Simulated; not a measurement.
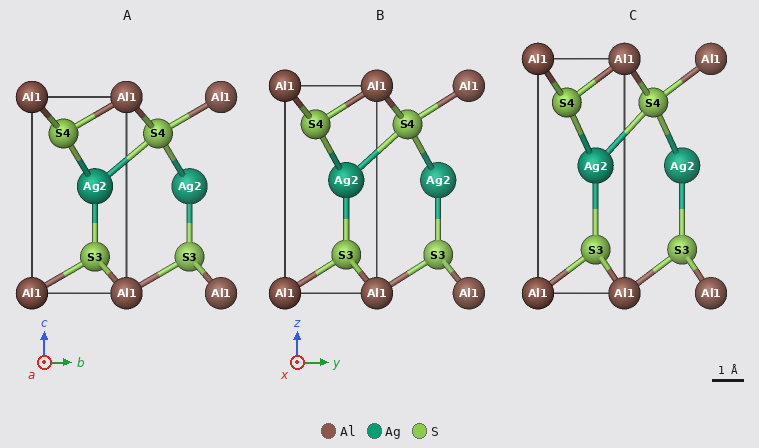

A scan of crystalline AlAgS2 (P3m1) along one coordinate. x, y and z are the Cartesian axes of the input. The picture is a ball-and-stick view of the cell of the calculation, repeated 3 × 2 × 1 with one cell outlined, seen along the a axis.

Level of theory: DFT LDA, scalar-relativistic, plane waves, PAW. (plane-wave cutoff 420 eV; k-point mesh 12 × 12 × 6; occupations gaussian; smearing width 0.05 eV; no spin polarisation). Energies (free energies at the smearing named) are counted from the cell as listed in its source, which wasn't relaxed.

> What is being scanned?

The ratio of the cell's length along z to its lengths across, counted as 1 for the reference, is changed at fixed volume (a c/a path), with the atoms kept at their fractional coordinates. In the frames the relative ratio is 0.92 (A), 1.00 (B), 1.20 (C). Their energies are 20.0 meV/atom, 0.0 meV/atom, 175.2 meV/atom.

Run times: 5 of the runs behind this (LDA single point; inputs of 4 atoms) took 21 to 24 s of wall time each (median 22 s), on one thread (processor not recorded). The program was a development build.
